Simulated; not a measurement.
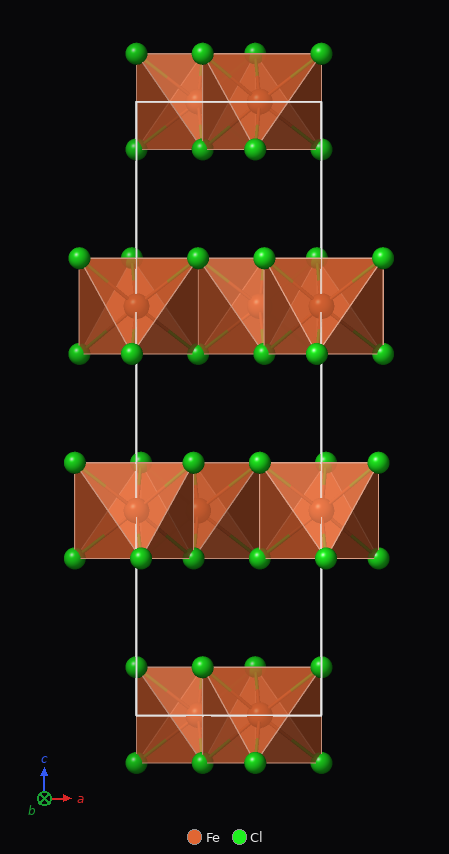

View along the b axis, drawn as a polyhedral model. Thin lines show the conventional unit cell, with boundary atoms drawn in all their periodic places. Some atoms of the next cells are drawn as well.

The cell is given by a = 6.065 Å, b = 6.065 Å, c = 17.420 Å, α = 90.00°, β = 90.00°, γ = 120.00°.

The composition is FeCl3.

### Lattice type?

Rhombohedral (trigonal R) lattice; the crystal system is trigonal.

### To which atoms is each Fe bonded?

Six Cl in an octahedral arrangement at about 2.4 Å.

### What is Cl bonded to?

Each Cl has two Fe in a bent arrangement at about 2.4 Å.

### What extended units do the bonds make?

The contacts within bonding distance build FeCl3 layers parallel to (001).

### How are the polyhedra built and linked?

The polyhedra are FeCl6 octahedra; they share edges.

Starting structure: a structure as deposited in the Crystallography Open Database. Earlier steps of the study may have refined or changed the cell and positions. It went into a calculation with the program.

Time and hardware: the run behind this (8 atoms in its input) needed 19 s on 2 threads (processor not recorded). The program was a development build.
